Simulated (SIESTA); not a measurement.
**A series of single points on InP**

System: InP (P6₃mc, 4 atoms in the cell).
Method: Kohn-Sham DFT of a periodic cell, PBE, PseudoDojo 0.4 standard, converted to PSML, no spin polarisation (SIESTA 5.4.2).

The 7 runs differ only in the geometry, by an even scaling of the cell at fixed fractional positions. The structure derives from a Materials Project entry.

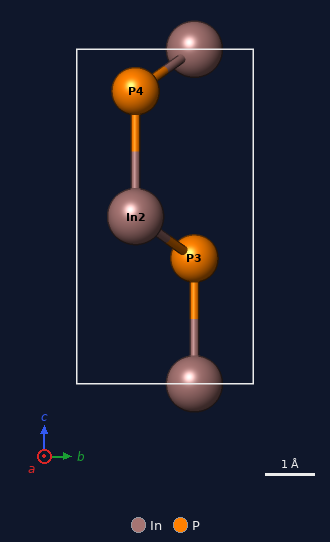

Figure 1. The structure of run 4 (ball-and-stick view of the cell of the calculation, along the a axis; atoms are numbered from 1 in the order of the input).

## Input of run 4
```
SystemName                      InP
SystemLabel                     InP
NumberOfSpecies                 2
NumberOfAtoms                   4
%block ChemicalSpeciesLabel
  1  49 In
  2  15 P
%endblock ChemicalSpeciesLabel

LatticeConstant                 1.0 Ang
%block LatticeVectors
     4.1681106533     0.0000000000     0.0000000000
    -2.0840553266     3.6096897115     0.0000000000
     0.0000000000     0.0000000000     6.8399900700
%endblock LatticeVectors
AtomicCoordinatesFormat         Fractional
%block AtomicCoordinatesAndAtomicSpecies
     0.3333333333     0.6666666667     0.0001962500  1  In
     0.6666666667     0.3333333333     0.5001962500  1  In
     0.3333333333     0.6666666667     0.3748047500  2  P
     0.6666666667     0.3333333333     0.8748047500  2  P
%endblock AtomicCoordinatesAndAtomicSpecies

%block kgrid.MonkhorstPack
    7   0   0  0.0
    0   7   0  0.0
    0   0   4  0.0
%endblock kgrid.MonkhorstPack
XC.Functional                   GGA
XC.Authors                      PBE
PAO.BasisSize                   DZ
PAO.EnergyShift                 0.01 Ry
Mesh.Cutoff                     500 Ry
OccupationFunction              FD
ElectronicTemperature           0.05 eV
MaxSCFIterations                120
SCF.MustConverge                false
SCF.Mixer.Method                Pulay
SCF.Mixer.Weight                0.25
SCF.Mixer.History               8
SCF.DM.Tolerance                5.0e-05
SCF.H.Tolerance                 1.0e-03 eV
WriteForces                     true
Charge.Mulliken                 end
```

Command:
```bash
siesta InP.fdf > InP.out 2>&1
```

Lattice vectors (Å) and fractional positions of run 4:
```
   4.168111    0.000000    0.000000
  -2.084055    3.609690    0.000000
   0.000000    0.000000    6.839990
In  0.333333  0.666667  0.000196
In  0.666667  0.333333  0.500196
P   0.333333  0.666667  0.374805
P   0.666667  0.333333  0.874805
```

Run 5 differs from it as follows:
```diff
-     4.1681106533     0.0000000000     0.0000000000
-    -2.0840553266     3.6096897115     0.0000000000
-     0.0000000000     0.0000000000     6.8399900700
+     4.1957148396     0.0000000000     0.0000000000
+    -2.0978574197     3.6335956381     0.0000000000
+     0.0000000000     0.0000000000     6.8852893376
```

## Results, with one run withheld

| run | volume per atom (Å³) | free energy per atom, from the lowest run given (meV) | pressure (GPa) | gap on the mesh (eV) |
| --- | --- | --- | --- | --- |
| 1 | 24.184 | 51.54 | 7.48 | 1.23 |
| 2 | 24.699 | 30.77 | 5.53 | 1.10 |
| 3 | 25.213 | 15.93 | 3.83 | 0.97 |
| 4 | 25.728 | 6.14 | 2.31 | 0.84 |
| 5 | 26.242 | ? | ? | ? |
| 6 | 26.757 | 0.00 | −0.28 | 0.60 |
| 7 | 27.272 | 2.72 | −1.37 | 0.49 |

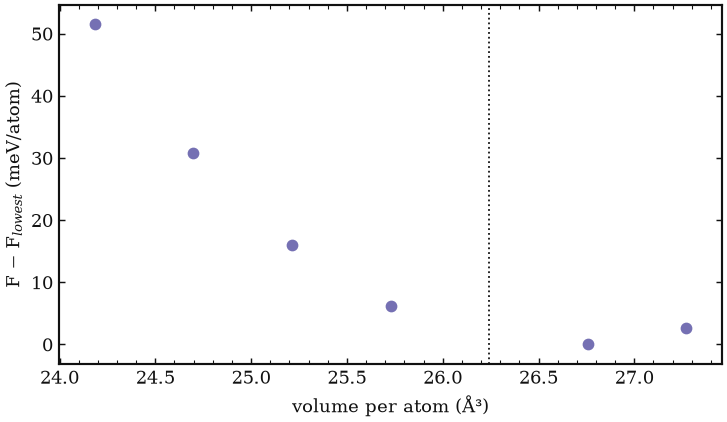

Figure 2. Free energy per atom of the runs given; the dotted line marks run 5.

What should run 5 give?

A cubic polynomial in V^(−2/3) (the Birch–Murnaghan form), fitted to the 6 runs given, misses them by at most 0.03 meV per atom. With x = V^(−2/3) − 0.11511 Å⁻², it reads F = 8.0256 + 5490.8 x + 9.3695e+05 x² + 3.135e+06 x³ (meV per atom). At run 5 it gives 1.01 meV per atom, and the run itself gives 1.01. The slope of the fit gives a pressure −dF/dV of 0.93 GPa there, and the run prints 0.93 GPa. The fit has its minimum at 26.631 Å³ per atom, where V d²F/dV² gives 61.1 GPa. Cell shape and fractional positions are held, so this is the stiffness under even scaling; the relaxed bulk modulus wasn't computed. The gap on the mesh goes, without turning, from 1.23 eV in run 1 to 0.49 eV in run 7; run 5 has 0.72 eV. These are gaps of this functional on this mesh, which can miss the band edges; they aren't the measured gap.

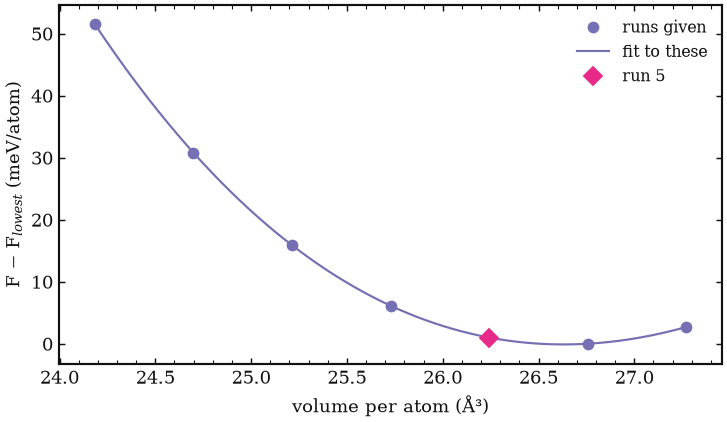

Figure 3. The fit and the withheld run.

## Some lines of the output (run 5)
```
[...]
outcell: Cell volume (Ang**3)        :    104.9699
stepf: Fermi-Dirac step function
siesta: Etot    =     -3990.176985
siesta: FreeEng =     -3990.176986
        iscf     Eharris(eV)        E_KS(eV)     FreeEng(eV)     dDmax    Ef(eV) dHmax(eV)
siesta: E_KS(eV) =            -3990.9912
siesta: E_KS - E_eggbox =     -3990.9912
siesta: Etot    =     -3990.991240
siesta: FreeEng =     -3990.991250
siesta:         Fermi =      -3.897126
siesta: Cell volume =        104.969893 Ang**3
    Orbital volume contribution        =           2.552900 eV
```

Notes: Points of doubt noted for this run: basis without polarisation orbitals. With a small basis of atomic orbitals these values can differ much from converged plane-wave results.

Run times: 7 timed runs behind this (PBE single point; inputs of 4 atoms) needed 35 to 39 s of wall time each (median 38 s), on one thread of Intel Xeon at 2.5 GHz (Skylake/Cascade Lake). Launch command of the longest: `siesta < InP.fdf > InP.out 2>&1`. The hosts were shared with other jobs, which can slow a run.
